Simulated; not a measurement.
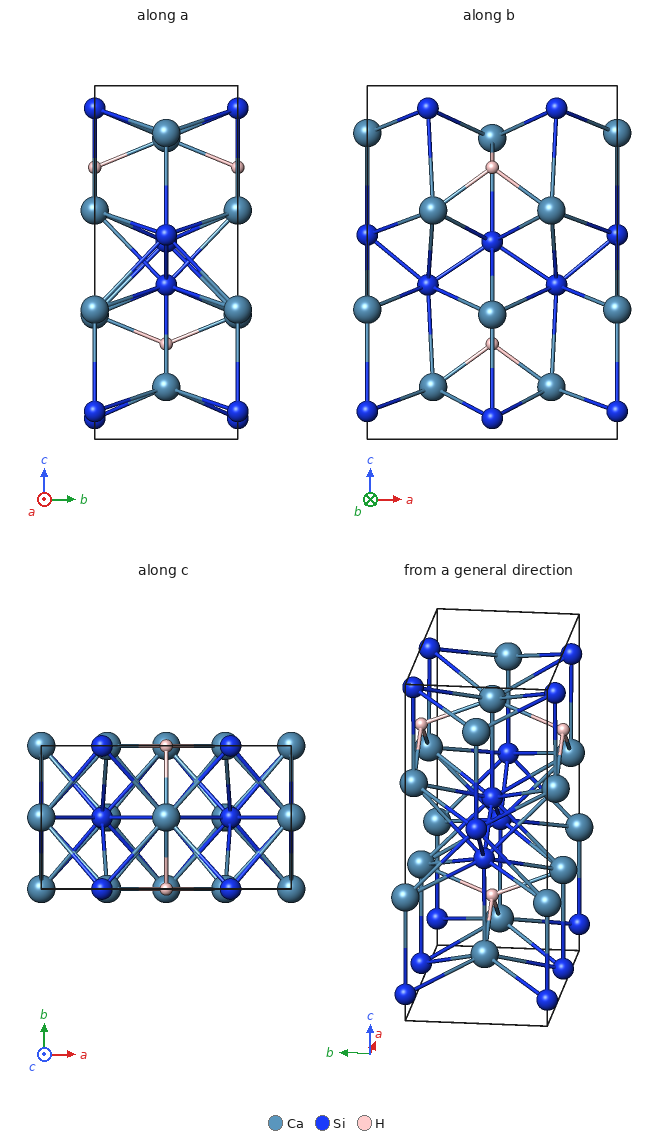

The structure above is drawn in ball-and-stick style and viewed along the a axis, along the b axis, along the c axis and from a general direction. The lines enclose the conventional unit cell; boundary atoms appear with their images.

Lattice: a = 7.78 Å, b = 4.46 Å, c = 11.00 Å, α = 90.00°, β = 90.00°, γ = 90.00°.

Pairs joined by sticks: Ca–H up to 2.79 Å, Ca–Si up to 3.73 Å, Si–Si up to 2.58 Å (cut-off distances).

**Read off the composition.**

Ca4Si4H. The cell holds 8 Ca, 8 Si, 2 H, counting shared atoms by their share.

**Identify the Bravais lattice.**

Base-centred orthorhombic.

**What is the Hermann-Mauguin symbol of the space group?**

Amm2 (No. 38).

**What are the neighbours of H?**

Four Ca at about 2.3 to 2.4 Å.

**What is the coordination of Si?**

Seven Ca and two Si (about 3.0 to 3.2 Å to Ca, 2.4 Å to Si).

**What is the topology of the bonding, in broad terms?**

With all bonds counted the structure is a three-dimensional framework. Leaving out the bonds to Ca, what remains is Si chains along [100].

The structure was taken from a structure based on an entry of the Crystallography Open Database. What is shown is the relaxed result from the program, DFT PBE, scalar-relativistic, plane waves, PAW.

Run time: the PBE cell relaxation behind this (9 atoms in its input) took 77 s of wall time on 2 threads of Intel Xeon Platinum 8375C (Ice Lake), with a peak memory of 0.7 GiB. Launch command: `dft run input.yaml --threads 2 --pin off --max-ram 5120MiB --backend cpu --events-out ev --progress --plain --runs-dir out`. The host was shared with other jobs. The program was a development build.
